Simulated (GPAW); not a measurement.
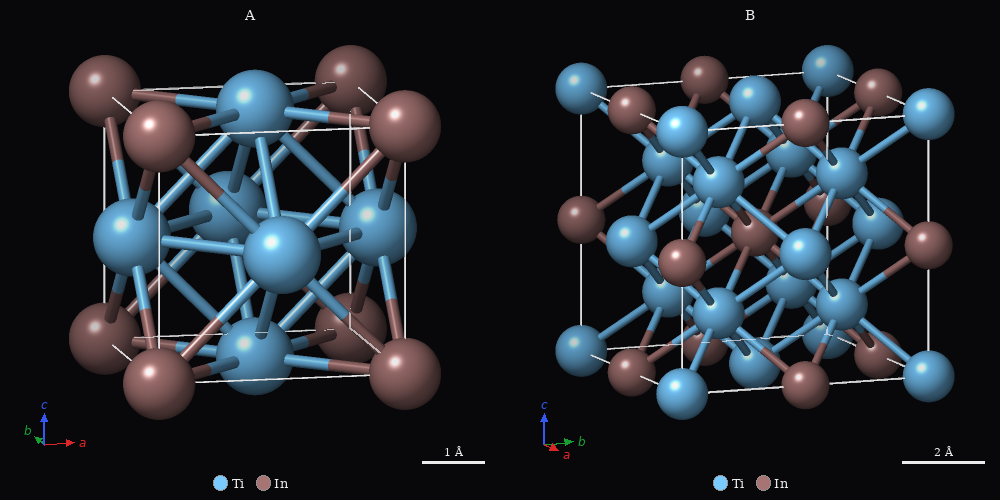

Two structures of Ti₃In, each relaxed (cell and atoms) at zero pressure; conventional cells in solid outline, small ones repeated, each panel with its own scale. Alike in all runs: GPAW 26.7.0; functional PBEsol; potentials PAW data sets generated in the run's folder for this functional; cutoff 600 eV; occupations fermi-dirac, width 0.05 eV; no spin polarisation; no spin-orbit coupling. The k meshes have like spacings.

Give the type and space group of each panel.

A: Cu₃Au (L1₂) type, Pm-3m; B: D0₃ (BiF₃ or Fe₃Al type), Fm-3m.

Rank them by energy, lowest first.

A, then B (+110 meV/atom), static energies at zero smearing.

Collect the results in a table.

| panel | space group | E − E(lowest) (meV/atom) | volume (Å³/atom) |
| --- | --- | --- | --- |
| A | Pm-3m | 0 | 17.3 |
| B | Fm-3m | 110 | 17.3 |

The starts are database entries or structure types tried for this composition, and the most stable form need not be among them.

Caveat: later steps reuse the first step's grids.

Timing: of two timed runs behind this (PBEsol cell relaxation; inputs of 4 atoms), the shorter took 81 s of wall time and the longer 2.4 min, on one thread of Arm Neoverse V2 or Intel Xeon Platinum 8488C (Sapphire Rapids). The hosts were shared with other jobs, which can slow a run.
